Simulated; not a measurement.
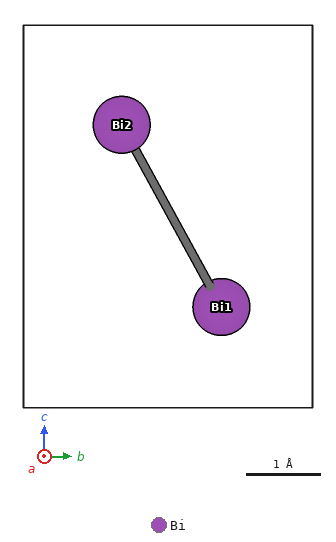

Fig. 1: The input geometry (ball-and-stick view of the cell of the calculation, along the a axis; atoms are numbered from 1 in the order of the input). Near neighbours in the crystal (not all of them lie inside the picture): Bi has 6 Bi at 3.57 to 3.82 Å.

# Run report: Bi, geometry relaxation (part 1 of 2)

Bi (2 atoms in the cell), computed with DFT, r2SCAN, PAW with the program's default frozen-core files, scalar-relativistic, no spin polarisation.

The structure derives from an entry of the Crystallography Open Database. It belongs to a series of runs on one base structure; here: atoms shaken by about 0.1 Å, then relaxed with the cell. Figures and captions count atoms from 1; the log counts them from 0 in places.

### What the program printed
```
Bi: output.efg is read without spin–orbit coupling, which moves field gradients at and beside such atoms by some per cent and up to a factor of two; PAW files take it under magnetization.noncollinear and magnetization.spin_orbit
Engine: dft, aarch64-unknown-linux-gnu
Pseudopotentials: kind: paw
Pseudopotential: Bi, paw, valence charge 15, recommended cutoff 500 eV (meta_gga), Bi.paw
Functional definition: r2SCAN
  parameter k0 = 0.174
  parameter k1 = 0.065
  parameter a1 = 4.9479
  exchange = r2scan_x(k0 = k0, k1 = k1, a1 = a1)
  correlation = r2scan_c
Crystal: 2 atoms, lattice volume = 92.685 Å³
Basis set: ecut = 500 eV, 2377 PW (Γ), exchange–correlation on 144×144×160 points (64 copies of the dense FFT grid, shifted against one another)
Bands: 19, of which v1, the nominal top of the filled ones, is band 15 counted from 1 (14 counted from 0)
Symmetry: 2 space group operations
Space group: P-1 (ITA 2), of the structure as read, at distance tolerance 4.5e-5 Å
k-points: 92 of 180
Non-local potential: Bi, projectors of the file, l = 0: 2, l = 1: 2, l = 2: 2, l = 3: 2
PAW form: soft (Blöchl's): semilocal exchange-correlation on the pseudo side does not see the compensation charge
PAW frozen core: Bi, regenerated for the run's functional (the file was generated under x = pbe(κ = 0.804, μ = 0.2195149727645171), c = pbe(β = 0.06672455060314922))
PAW one-centre angular grid: Bi, 590 points (default); XC on 160 Gauss nodes
Initial density: superposition of atomic densities (neutral atoms: chi_scale 0, normalization atom), corrected by the library's trained network
Initial wavefunctions: pseudopotential atomic-orbital guess
Functional: x = r2scan, c = r2scan; τ floored in thin density (d = 2e-4 eV/Å³)
SCF iter   1: F=—  HF=-24820.786086 eV  |F-HF|=—  |Δ(HF+E_count)|=         —  Δρ=3.06e-3  dr2=9.10e-3  dr2_τ=1.49e-3  ethr=1.77e-3  ⟨swp⟩=6.8  Hψ=8909  notcnv=0
preconditioner: auto → Kerker (q_TF=auto, 2.261 Å⁻¹)  [metal: Δε(μ)=0.054 eV  Ē_g=7.961 eV  σ=0.050 eV  W_gap=0.26  n_scr=20 (ndim 8)  ℏωp=12.2 eV  f_vac=0.008  D(μ)=2.20/eV (n_scr^D=20)]
SCF iter   2: F=—  HF=-24820.802148 eV  |F-HF|=—  |Δ(HF+E_count)|=   1.61e-2  Δρ=1.81e-3  dr2=3.98e-3  dr2_τ=9.63e-5  ethr=3.03e-5  ⟨swp⟩=2.1  Hψ=3324  notcnv=0
SCF iter   3: F=—  HF=-24820.803411 eV  |F-HF|=—  |Δ(HF+E_count)|=   1.26e-3  Δρ=4.84e-4  dr2=7.75e-4  dr2_τ=3.98e-6  ethr=1.33e-5  ⟨swp⟩=2.0  Hψ=2544  notcnv=0
SCF iter   4: F=—  HF=-24820.803539 eV  |F-HF|=—  |Δ(HF+E_count)|=   1.28e-4  Δρ=1.95e-4  dr2=9.31e-5  dr2_τ=7.47e-7  ethr=2.58e-6  ⟨swp⟩=2.0  Hψ=2213  notcnv=0
SCF iter   5: F=—  HF=-24820.803563 eV  |F-HF|=—  |Δ(HF+E_count)|=   2.42e-5  Δρ=5.77e-5  dr2=6.04e-6  dr2_τ=5.92e-8  ethr=3.10e-7  ⟨swp⟩=2.0  Hψ=2223  notcnv=0
SCF iter   6: F=—  HF=-24820.803566 eV  |F-HF|=—  |Δ(HF+E_count)|=   2.43e-6  Δρ=2.25e-5  dr2=9.83e-7  dr2_τ=6.02e-9  ethr=2.01e-8  ⟨swp⟩=2.0  Hψ=2214  notcnv=0
SCF iter   7: F=-24820.803566 eV  HF=-24820.803566 eV  |F-HF|=2.19e-8  |Δ(HF+E_count)|=   5.86e-7  Δρ=7.21e-6  dr2=7.83e-8  dr2_τ=1.31e-9  ethr=3.33e-10  ⟨swp⟩=8.0  Hψ=13089  notcnv=0
SCF 1 converged in 7 iterations: F = -24820.803566 eV  dr2 = 7.83e-8
  greatest PAW one-centre occupation: 0.986 electrons in one spin orbital (limit 2), on the Bi atom at site 1 (counted from 0), in its partial waves of l = 2
relax step   1: F+E_penalty+E_count = -24820.80356625 eV  Δ(F+E_penalty+E_count) = +0.000e0 eV  max|allowed force component| = 9.229e-1 eV/Å  Δτ_max = 0.0000 Å  P = -7.642 GPa  Ω = 92.685 Å³  (7 SCF iters, dr2 threshold 1.00e-7 eV, accepted)
Crystal: 2 atoms, lattice volume = 84.765 Å³
Basis set: ecut = 500 eV, 2137 PW (Γ), exchange–correlation on 144×144×160 points (64 copies of the dense FFT grid, shifted against one another)
Initial density: handed on by an earlier stage of this run
Initial wavefunctions: those handed on with the density
iter 1 solved again at ethr=3.42e-5 eV; its pass at ethr=3.10e-3 eV (dr2=1.03e-2 eV) is discarded
SCF iter   1: F=—  HF=-24821.257905 eV  |F-HF|=—  |Δ(HF+E_count)|=         —  Δρ=3.02e-3  dr2=9.98e-3  dr2_τ=4.25e-1  ethr=3.42e-5  ⟨swp⟩=2.1  Hψ=12593  notcnv=0
preconditioner: auto → Kerker (q_TF=auto, 2.295 Å⁻¹)  [metal: Δε(μ)=0.137 eV  Ē_g=8.470 eV  σ=0.050 eV  W_gap=0.48  n_scr=20 (ndim 8)  ℏωp=12.8 eV  f_vac=0.005  D(μ)=1.45/eV (n_scr^D=8)]
SCF iter   2: F=—  HF=-24821.402374 eV  |F-HF|=—  |Δ(HF+E_count)|=   1.44e-1  Δρ=2.96e-3  dr2=1.12e-2  dr2_τ=1.10e-4  ethr=3.33e-5  ⟨swp⟩=3.0  Hψ=3672  notcnv=0
SCF iter   3: F=—  HF=-24821.404013 eV  |F-HF|=—  |Δ(HF+E_count)|=   1.64e-3  Δρ=1.76e-3  dr2=5.39e-3  dr2_τ=3.40e-5  ethr=3.33e-5  ⟨swp⟩=1.0  Hψ=1748  notcnv=0
SCF iter   4: F=—  HF=-24821.404675 eV  |F-HF|=—  |Δ(HF+E_count)|=   6.62e-4  Δρ=5.00e-4  dr2=8.48e-4  dr2_τ=1.81e-6  ethr=1.80e-5  ⟨swp⟩=2.5  Hψ=2144  notcnv=0
SCF iter   5: F=—  HF=-24821.404635 eV  |F-HF|=—  |Δ(HF+E_count)|=   3.99e-5  Δρ=3.38e-4  dr2=8.49e-5  dr2_τ=7.51e-7  ethr=2.83e-6  ⟨swp⟩=2.1  Hψ=2313  notcnv=0
SCF iter   6: F=—  HF=-24821.404672 eV  |F-HF|=—  |Δ(HF+E_count)|=   3.68e-5  Δρ=1.33e-4  dr2=1.31e-5  dr2_τ=1.18e-7  ethr=2.83e-7  ⟨swp⟩=2.6  Hψ=2777  notcnv=0
SCF iter   7: F=—  HF=-24821.404678 eV  |F-HF|=—  |Δ(HF+E_count)|=   6.82e-6  Δρ=1.86e-5  dr2=2.77e-7  dr2_τ=9.07e-9  ethr=4.36e-8  ⟨swp⟩=2.1  Hψ=2302  notcnv=0
SCF iter   8: F=-24821.404679 eV  HF=-24821.404679 eV  |F-HF|=2.52e-8  |Δ(HF+E_count)|=   1.28e-7  Δρ=8.48e-6  dr2=5.84e-8  dr2_τ=4.85e-10  ethr=6.67e-10  ⟨swp⟩=9.8  Hψ=12320  notcnv=0
SCF 2 converged in 8 iterations: F = -24821.404679 eV  dr2 = 5.84e-8
relax step   2: F+E_penalty+E_count = -24821.40467853 eV  Δ(F+E_penalty+E_count) = -6.011e-1 eV  max|allowed force component| = 1.390e0 eV/Å  Δτ_max = 0.0771 Å  P = -6.152 GPa  Ω = 84.765 Å³  energy of the carried Pulay correction = +9.363e-4 eV  (8 SCF iters, dr2 threshold 2.00e-7 eV, accepted)
Crystal: 2 atoms, lattice volume = 79.364 Å³
Basis set: ecut = 500 eV, 1999 PW (Γ), exchange–correlation on 144×144×160 points (64 copies of the dense FFT grid, shifted against one another)
iter 1 solved again at ethr=1.36e-4 eV; its pass at ethr=3.10e-3 eV (dr2=4.09e-2 eV) is discarded
SCF iter   1: F=—  HF=-24821.361800 eV  |F-HF|=—  |Δ(HF+E_count)|=         —  Δρ=7.21e-3  dr2=4.10e-2  dr2_τ=1.93e0  ethr=1.36e-4  ⟨swp⟩=1.6  Hψ=11417  notcnv=0
preconditioner: auto → Resta (q_TF=auto, 2.320 Å⁻¹)  ε∞=3.2  [insulator: Δε(μ)=0.115 eV  Ē_g=8.966 eV  σ=0.050 eV  W_gap=0.52  n_scr=20 (ndim 8)  ℏωp=13.2 eV  f_vac=0.020  D(μ)=0.33/eV (n_scr^D=0)  ε∞_Penn≈3.2]
SCF iter   2: F=—  HF=-24822.004474 eV  |F-HF|=—  |Δ(HF+E_count)|=   6.43e-1  Δρ=6.22e-3  dr2=3.39e-2  dr2_τ=5.87e-4  ethr=1.36e-4  ⟨swp⟩=3.0  Hψ=4236  notcnv=0
preconditioner: auto → Kerker (q_TF=auto, 2.320 Å⁻¹)  [metal: Δε(μ)=0.091 eV  Ē_g=9.033 eV  σ=0.050 eV  W_gap=0.42  n_scr=20 (ndim 8)  ℏωp=13.2 eV  f_vac=0.022  D(μ)=0.27/eV (n_scr^D=0)]
SCF iter   3: F=—  HF=-24822.004025 eV  |F-HF|=—  |Δ(HF+E_count)|=   4.49e-4  Δρ=4.05e-3  dr2=1.54e-2  dr2_τ=1.93e-4  ethr=1.13e-4  ⟨swp⟩=1.9  Hψ=2209  notcnv=0
SCF iter   4: F=—  HF=-24822.004701 eV  |F-HF|=—  |Δ(HF+E_count)|=   6.76e-4  Δρ=1.98e-3  dr2=4.66e-3  dr2_τ=4.49e-5  ethr=5.12e-5  ⟨swp⟩=2.6  Hψ=2850  notcnv=0
SCF iter   5: F=—  HF=-24822.005103 eV  |F-HF|=—  |Δ(HF+E_count)|=   4.02e-4  Δρ=1.65e-3  dr2=2.55e-3  dr2_τ=1.78e-5  ethr=1.55e-5  ⟨swp⟩=2.0  Hψ=3475  notcnv=0
SCF iter   6: F=—  HF=-24822.004857 eV  |F-HF|=—  |Δ(HF+E_count)|=   2.46e-4  Δρ=6.78e-4  dr2=4.24e-4  dr2_τ=2.90e-6  ethr=8.51e-6  ⟨swp⟩=2.6  Hψ=3175  notcnv=0
SCF iter   7: F=—  HF=-24822.004816 eV  |F-HF|=—  |Δ(HF+E_count)|=   4.11e-5  Δρ=1.11e-4  dr2=1.31e-5  dr2_τ=1.17e-7  ethr=1.41e-6  ⟨swp⟩=2.7  Hψ=2994  notcnv=0
SCF iter   8: F=—  HF=-24822.004831 eV  |F-HF|=—  |Δ(HF+E_count)|=   1.57e-5  Δρ=2.26e-5  dr2=4.82e-7  dr2_τ=7.74e-9  ethr=4.36e-8  ⟨swp⟩=2.9  Hψ=3106  notcnv=0
SCF iter   9: F=-24822.004832 eV  HF=-24822.004832 eV  |F-HF|=1.48e-8  |Δ(HF+E_count)|=   3.29e-7  Δρ=7.52e-6  dr2=5.31e-8  dr2_τ=1.48e-9  ethr=6.67e-10  ⟨swp⟩=10.3  Hψ=12180  notcnv=0
SCF 3 converged in 9 iterations: F = -24822.004832 eV  dr2 = 5.31e-8
relax step   3: F+E_penalty+E_count = -24822.00483157 eV  Δ(F+E_penalty+E_count) = -6.002e-1 eV  max|allowed force component| = 4.864e-1 eV/Å  Δτ_max = 0.1962 Å  P = -1.064 GPa  Ω = 79.364 Å³  energy of the carried Pulay correction = +1.625e-3 eV  (9 SCF iters, dr2 threshold 2.00e-7 eV, accepted)
Crystal: 2 atoms, lattice volume = 82.021 Å³
Basis set: ecut = 500 eV, 2035 PW (Γ), exchange–correlation on 144×144×160 points (64 copies of the dense FFT grid, shifted against one another)
iter 1 solved again at ethr=9.35e-5 eV; its pass at ethr=3.10e-3 eV (dr2=2.80e-2 eV) is discarded
SCF iter   1: F=—  HF=-24820.497741 eV  |F-HF|=—  |Δ(HF+E_count)|=         —  Δρ=7.67e-3  dr2=2.94e-2  dr2_τ=1.90e0  ethr=9.35e-5  ⟨swp⟩=2.0  Hψ=11554  notcnv=0
preconditioner: auto → Kerker (q_TF=auto, 2.307 Å⁻¹)  [metal: Δε(μ)=0.032 eV  Ē_g=8.864 eV  σ=0.050 eV  W_gap=0.16  n_scr=20 (ndim 8)  ℏωp=12.7 eV  f_vac=0.070  D(μ)=0.66/eV (n_scr^D=0)]
SCF iter   2: F=—  HF=-24821.845948 eV  |F-HF|=—  |Δ(HF+E_count)|=    1.35e0  Δρ=6.27e-3  dr2=5.12e-2  dr2_τ=6.74e-4  ethr=9.35e-5  ⟨swp⟩=3.7  Hψ=4383  notcnv=0
preconditioner: auto → Resta (q_TF=auto, 2.307 Å⁻¹)  ε∞=2.9  [insulator: Δε(μ)=0.200 eV  Ē_g=9.234 eV  σ=0.050 eV  W_gap=0.76  n_scr=20 (ndim 8)  ℏωp=12.9 eV  f_vac=0.066  D(μ)=0.21/eV (n_scr^D=0)  ε∞_Penn≈2.9]
SCF iter   3: F=—  HF=-24821.836973 eV  |F-HF|=—  |Δ(HF+E_count)|=   8.97e-3  Δρ=4.48e-3  dr2=2.35e-2  dr2_τ=2.11e-4  ethr=9.35e-5  ⟨swp⟩=2.0  Hψ=2646  notcnv=0
SCF iter   4: F=—  HF=-24821.832925 eV  |F-HF|=—  |Δ(HF+E_count)|=   4.05e-3  Δρ=2.99e-3  dr2=8.26e-3  dr2_τ=1.12e-4  ethr=7.83e-5  ⟨swp⟩=1.4  Hψ=1800  notcnv=0
SCF iter   5: F=—  HF=-24821.831907 eV  |F-HF|=—  |Δ(HF+E_count)|=   1.02e-3  Δρ=1.82e-3  dr2=2.64e-3  dr2_τ=3.27e-5  ethr=2.75e-5  ⟨swp⟩=2.0  Hψ=3496  notcnv=0
SCF iter   6: F=—  HF=-24821.832308 eV  |F-HF|=—  |Δ(HF+E_count)|=   4.01e-4  Δρ=1.86e-3  dr2=3.85e-3  dr2_τ=1.67e-5  ethr=8.81e-6  ⟨swp⟩=1.0  Hψ=1764  notcnv=0
SCF iter   7: F=—  HF=-24821.831833 eV  |F-HF|=—  |Δ(HF+E_count)|=   4.75e-4  Δρ=1.25e-3  dr2=1.78e-3  dr2_τ=9.21e-6  ethr=8.81e-6  ⟨swp⟩=1.0  Hψ=1748  notcnv=0
SCF iter   8: F=—  HF=-24821.831454 eV  |F-HF|=—  |Δ(HF+E_count)|=   3.79e-4  Δρ=2.55e-4  dr2=7.66e-5  dr2_τ=2.90e-7  ethr=5.94e-6  ⟨swp⟩=2.9  Hψ=3074  notcnv=0
SCF iter   9: F=—  HF=-24821.831433 eV  |F-HF|=—  |Δ(HF+E_count)|=   2.05e-5  Δρ=9.21e-5  dr2=1.05e-5  dr2_τ=4.40e-8  ethr=2.55e-7  ⟨swp⟩=2.5  Hψ=3158  notcnv=0
SCF iter  10: F=-24821.831431 eV  HF=-24821.831431 eV  |F-HF|=1.84e-9  |Δ(HF+E_count)|=   2.32e-6  Δρ=2.65e-6  dr2=9.06e-9  dr2_τ=3.33e-10  ethr=6.67e-10  ⟨swp⟩=8.8  Hψ=13875  notcnv=0
SCF 4 converged in 10 iterations: F = -24821.831431 eV  dr2 = 9.06e-9
  greatest PAW one-centre occupation: 0.985 electrons in one spin orbital (limit 2), on the Bi atom at site 1 (counted from 0), in its partial waves of l = 2
relax step   4: F+E_penalty+E_count = -24821.83143090 eV  Δ(F+E_penalty+E_count) = +1.734e-1 eV  max|allowed force component| = 1.695e0 eV/Å  Δτ_max = 0.1948 Å  P = +3.342 GPa  Ω = 82.021 Å³  energy of the carried Pulay correction = +1.281e-3 eV  (10 SCF iters, dr2 threshold 2.00e-7 eV, rejected (line search))
Crystal: 2 atoms, lattice volume = 79.697 Å³
Basis set: ecut = 500 eV, 2007 PW (Γ), exchange–correlation on 144×144×160 points (64 copies of the dense FFT grid, shifted against one another)
iter 1 solved again at ethr=7.66e-5 eV; its pass at ethr=3.10e-3 eV (dr2=2.30e-2 eV) is discarded
SCF iter   1: F=—  HF=-24821.663754 eV  |F-HF|=—  |Δ(HF+E_count)|=         —  Δρ=5.85e-3  dr2=2.29e-2  dr2_τ=1.18e0  ethr=7.66e-5  ⟨swp⟩=2.0  Hψ=11457  notcnv=0
preconditioner: auto → Resta (q_TF=auto, 2.318 Å⁻¹)  ε∞=3.1  [insulator: Δε(μ)=0.322 eV  Ē_g=9.057 eV  σ=0.050 eV  W_gap=0.92  n_scr=20 (ndim 8)  ℏωp=13.2 eV  f_vac=0.040  D(μ)=0.07/eV (n_scr^D=0)  ε∞_Penn≈3.1]
SCF iter   2: F=—  HF=-24822.027329 eV  |F-HF|=—  |Δ(HF+E_count)|=   3.64e-1  Δρ=3.98e-3  dr2=1.59e-2  dr2_τ=1.92e-4  ethr=7.62e-5  ⟨swp⟩=3.1  Hψ=4328  notcnv=0
SCF iter   3: F=—  HF=-24822.026169 eV  |F-HF|=—  |Δ(HF+E_count)|=   1.16e-3  Δρ=1.94e-3  dr2=2.60e-3  dr2_τ=1.01e-4  ethr=5.28e-5  ⟨swp⟩=3.0  Hψ=3499  notcnv=0
SCF iter   4: F=—  HF=-24822.026920 eV  |F-HF|=—  |Δ(HF+E_count)|=   7.50e-4  Δρ=3.35e-4  dr2=1.32e-4  dr2_τ=3.81e-6  ethr=8.66e-6  ⟨swp⟩=2.1  Hψ=2250  notcnv=0
SCF iter   5: F=—  HF=-24822.026968 eV  |F-HF|=—  |Δ(HF+E_count)|=   4.81e-5  Δρ=8.23e-5  dr2=6.66e-6  dr2_τ=1.31e-7  ethr=4.39e-7  ⟨swp⟩=2.0  Hψ=2208  notcnv=0
SCF iter   6: F=—  HF=-24822.026988 eV  |F-HF|=—  |Δ(HF+E_count)|=   2.00e-5  Δρ=1.46e-5  dr2=2.39e-7  dr2_τ=3.07e-9  ethr=2.22e-8  ⟨swp⟩=2.5  Hψ=2941  notcnv=0
SCF iter   7: F=—  HF=-24822.026980 eV  |F-HF|=—  |Δ(HF+E_count)|=   7.53e-6  Δρ=4.95e-6  dr2=2.15e-8  dr2_τ=7.87e-10  ethr=7.98e-10  ⟨swp⟩=2.0  Hψ=3130  notcnv=0
SCF iter   8: F=—  HF=-24822.026980 eV  |F-HF|=—  |Δ(HF+E_count)|=   1.06e-9  Δρ=1.56e-6  dr2=2.36e-9  dr2_τ=4.30e-11  ethr=7.17e-11  ⟨swp⟩=2.0  Hψ=3125  notcnv=0
SCF iter   9: F=—  HF=-24822.026980 eV  |F-HF|=—  |Δ(HF+E_count)|=  1.16e-10  Δρ=4.77e-7  dr2=1.33e-10  dr2_τ=5.06e-12  ethr=7.86e-12  ⟨swp⟩=2.0  Hψ=3128  notcnv=0
SCF iter  10: F=-24822.026980 eV  HF=-24822.026980 eV  |F-HF|=1.46e-11  |Δ(HF+E_count)|=  9.46e-11  Δρ=5.55e-8  dr2=2.69e-12  dr2_τ=1.44e-13  ethr=1.00e-12  ⟨swp⟩=7.0  Hψ=8441  notcnv=0
SCF 5 converged in 10 iterations: F = -24822.026980 eV  dr2 = 2.69e-12
relax step   5: F+E_penalty+E_count = -24822.02698032 eV  Δ(F+E_penalty+E_count) = -2.215e-2 eV  max|allowed force component| = 9.614e-2 eV/Å  Δτ_max = 0.0405 Å  P = -0.215 GPa  Ω = 79.697 Å³  energy of the carried Pulay correction = +1.581e-3 eV  (10 SCF iters, accepted)
Crystal: 2 atoms, lattice volume = 80.139 Å³
Basis set: ecut = 500 eV, 2005 PW (Γ), exchange–correlation on 144×144×160 points (64 copies of the dense FFT grid, shifted against one another)
iter 1 solved again at ethr=5.30e-7 eV; its pass at ethr=3.10e-3 eV (dr2=1.59e-4 eV) is discarded
SCF iter   1: F=—  HF=-24822.017104 eV  |F-HF|=—  |Δ(HF+E_count)|=         —  Δρ=4.68e-4  dr2=1.28e-4  dr2_τ=1.00e-2  ethr=5.30e-7  ⟨swp⟩=2.9  Hψ=12591  notcnv=0
preconditioner: auto → Resta (q_TF=auto, 2.316 Å⁻¹)  ε∞=3.1  [insulator: Δε(μ)=0.365 eV  Ē_g=9.082 eV  σ=0.050 eV  W_gap=0.95  n_scr=20 (ndim 8)  ℏωp=13.1 eV  f_vac=0.044  D(μ)=0.07/eV (n_scr^D=0)  ε∞_Penn≈3.1]
SCF iter   2: F=—  HF=-24822.028245 eV  |F-HF|=—  |Δ(HF+E_count)|=   1.11e-2  Δρ=3.05e-4  dr2=6.10e-5  dr2_τ=1.38e-6  ethr=4.26e-7  ⟨swp⟩=3.0  Hψ=3901  notcnv=0
SCF iter   3: F=—  HF=-24822.028246 eV  |F-HF|=—  |Δ(HF+E_count)|=   1.86e-6  Δρ=1.93e-4  dr2=2.03e-5  dr2_τ=5.53e-7  ethr=2.03e-7  ⟨swp⟩=2.0  Hψ=3088  notcnv=0
SCF iter   4: F=—  HF=-24822.028253 eV  |F-HF|=—  |Δ(HF+E_count)|=   6.68e-6  Δρ=2.50e-5  dr2=7.31e-7  dr2_τ=1.63e-8  ethr=6.77e-8  ⟨swp⟩=2.0  Hψ=3102  notcnv=0
SCF iter   5: F=-24822.028253 eV  HF=-24822.028253 eV  |F-HF|=5.25e-8  |Δ(HF+E_count)|=   1.89e-7  Δρ=1.23e-5  dr2=1.42e-7  dr2_τ=9.16e-10  ethr=6.67e-10  ⟨swp⟩=10.0  Hψ=12597  notcnv=0
SCF 6 converged in 5 iterations: F = -24822.028253 eV  dr2 = 1.42e-7
relax step   6: F+E_penalty+E_count = -24822.02825327 eV  Δ(F+E_penalty+E_count) = -1.273e-3 eV  max|allowed force component| = 6.898e-2 eV/Å  Δτ_max = 0.0128 Å  P = -0.179 GPa  Ω = 80.139 Å³  energy of the carried Pulay correction = +1.523e-3 eV  (5 SCF iters, dr2 threshold 2.00e-7 eV, accepted)
Crystal: 2 atoms, lattice volume = 80.146 Å³
Basis set: ecut = 500 eV, 2003 PW (Γ), exchange–correlation on 144×144×160 points (64 copies of the dense FFT grid, shifted against one another)
iter 1 solved again at ethr=1.73e-7 eV; its pass at ethr=3.10e-3 eV (dr2=5.19e-5 eV) is discarded
SCF iter   1: F=—  HF=-24822.026718 eV  |F-HF|=—  |Δ(HF+E_count)|=         —  Δρ=2.34e-4  dr2=3.27e-5  dr2_τ=2.15e-3  ethr=1.73e-7  ⟨swp⟩=3.0  Hψ=11966  notcnv=0
preconditioner: auto → Resta (q_TF=auto, 2.316 Å⁻¹)  ε∞=3.1  [insulator: Δε(μ)=0.363 eV  Ē_g=9.104 eV  σ=0.050 eV  W_gap=0.95  n_scr=20 (ndim 8)  ℏωp=13.1 eV  f_vac=0.045  D(μ)=0.07/eV (n_scr^D=0)  ε∞_Penn≈3.1]
SCF iter   2: F=—  HF=-24822.028770 eV  |F-HF|=—  |Δ(HF+E_count)|=   2.05e-3  Δρ=1.72e-4  dr2=2.43e-5  dr2_τ=3.79e-7  ethr=1.09e-7  ⟨swp⟩=3.0  Hψ=3584  notcnv=0
SCF iter   3: F=—  HF=-24822.028769 eV  |F-HF|=—  |Δ(HF+E_count)|=   5.80e-7  Δρ=6.70e-5  dr2=2.49e-6  dr2_τ=1.37e-7  ethr=8.10e-8  ⟨swp⟩=2.9  Hψ=3074  notcnv=0
SCF iter   4: F=-24822.028770 eV  HF=-24822.028770 eV  |F-HF|=2.79e-8  |Δ(HF+E_count)|=   8.63e-7  Δρ=1.29e-5  dr2=1.38e-7  dr2_τ=5.89e-9  ethr=6.67e-10  ⟨swp⟩=8.0  Hψ=12988  notcnv=0
SCF 7 converged in 4 iterations: F = -24822.028770 eV  dr2 = 1.38e-7
relax step   7: F+E_penalty+E_count = -24822.02877000 eV  Δ(F+E_penalty+E_count) = -5.167e-4 eV  max|allowed force component| = 4.507e-3 eV/Å  Δτ_max = 0.0062 Å  P = -0.007 GPa  Ω = 80.146 Å³  energy of the carried Pulay correction = +1.522e-3 eV  (4 SCF iters, dr2 threshold 2.00e-7 eV, accepted)
Basis set: ecut = 500 eV, 2003 PW (Γ), exchange–correlation on 128×128×144 points (64 copies of the dense FFT grid, shifted against one another)
Initial wavefunctions: pseudopotential atomic-orbital guess (no wavefunctions were taken with the density)
iter 1 solved again at ethr=1.32e-7 eV; its pass at ethr=3.10e-3 eV (dr2=3.95e-5 eV) is discarded
```

Cost: the run behind this (2 atoms in its input) took 3.8 min on one thread (processor not recorded). Command: `dft run input.yaml --threads 1 --pin off --max-ram 2048MiB --backend cpu --events-out ev --progress --plain --runs-dir out`. The program was a development build.
